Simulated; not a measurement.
# PtSe2: what the fields show

The calculation's input:

```
crystal:
  lattice:
    - [3.7240006046, 0.0, 0.0]
    - [-1.8620003023, 3.2250791273, 0.0]
    - [0.0, 0.0, 5.062]
  atoms:
    - { symbol: Pt, position: [0.0, 0.0, 0.0] }
    - { symbol: Se, position: [0.3430230181, 0.6860460361, 0.25] }
    - { symbol: Se, position: [0.6763563514, 0.3527127028, 0.75] }
basis:
  ecutwfc: 420
kpoints:
  mp_grid: { grid: [12, 12, 10] }
hamiltonian:
  xc: pbe
scf:
  occupations: { method: gaussian, width: 0.15 }
output:
  forces: true
  stress: true
  eigenvalues: true
  write_density: true
  write_potential: true
  elf: true
  volumetric_format: npy
```

Launched as:

```sh
dft run input.yaml --threads 1 --pin off --max-ram 2560MiB --backend cpu --events-out ev --progress --plain --runs-dir out
```

Below, planes, directions and counts refer to the conventional cell (a = 6.45 Å, b = 3.72 Å, c = 5.06 Å, α = 90.00°, β = 90.00°, γ = 90.00°).

Space group Cm; changed on purpose from its base cell (all Se atoms moved +0.062 Å, as atom 2 along Cartesian [0 1 0]); not relaxed (largest force 1.0 eV/Å); computed pressure about 8 GPa in this cell.

Computed with DFT PBE, scalar-relativistic, plane waves, PAW.

Core electrons are frozen (PAW), and the valence fields are smoothed inside the atomic spheres.

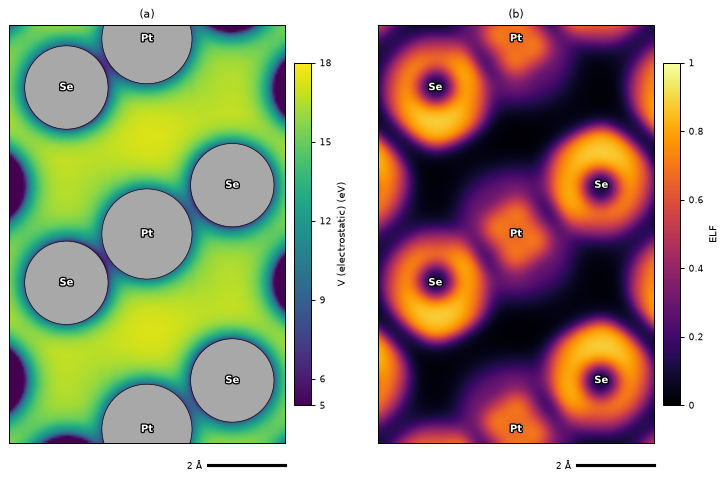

Figure 1. (a) electrostatic potential energy of an electron; (b) ELF on the (010) plane of the conventional cell. Grey discs cover the atomic cores in the potential map.

**Describe what can be read from this map.**

- The plane passes through Pt and Se nuclei.
- Pt–Se (2.44 Å): the ELF is about 0.50 at the midpoint.
- Pt–Se (2.55 Å): the ELF is about 0.50 at the midpoint.
- The features right at Pt lie inside the PAW spheres, where the map follows smoothed inner orbitals and isn't to be read closely.
- Outside the cores the potential energy rises away from the atoms and is highest about 2.4 Å from the nearest atoms; its zero is arbitrary.

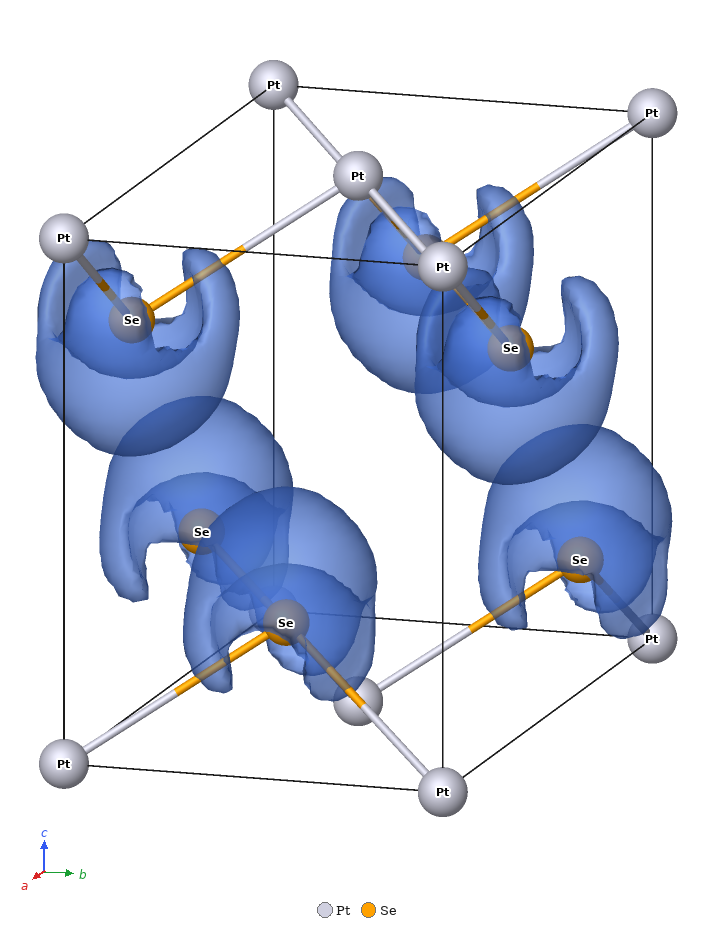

Figure 2. Isosurface of the electron localisation function at 0.75 (blue), seen slightly off an axis. Core shells and regions of very low density are left out. Sticks mark near contacts.

**What do the ELF domains correspond to?**

The surface consists of four regions wrapped around Se (the valence shell of each), counted in one cell of 6 atoms. Regions shared between cells count once. Profiles from the grid: Pt–Se (2.52 Å): the ELF is about 0.50 at the midpoint.

**Does the calculation give a band gap?**

It has no gap at the Fermi level in this calculation; for some compounds with open d or f shells that is a failure of the functional, or of the magnetic order tried, and not a property.

Time and hardware: the PBE single point behind this (3 atoms in its input) took 2.2 min of wall time on one thread of Intel Xeon at 2.5 GHz (Skylake/Cascade Lake), with a peak memory of 0.76 GiB. The host was shared with other jobs. The program was a development build.
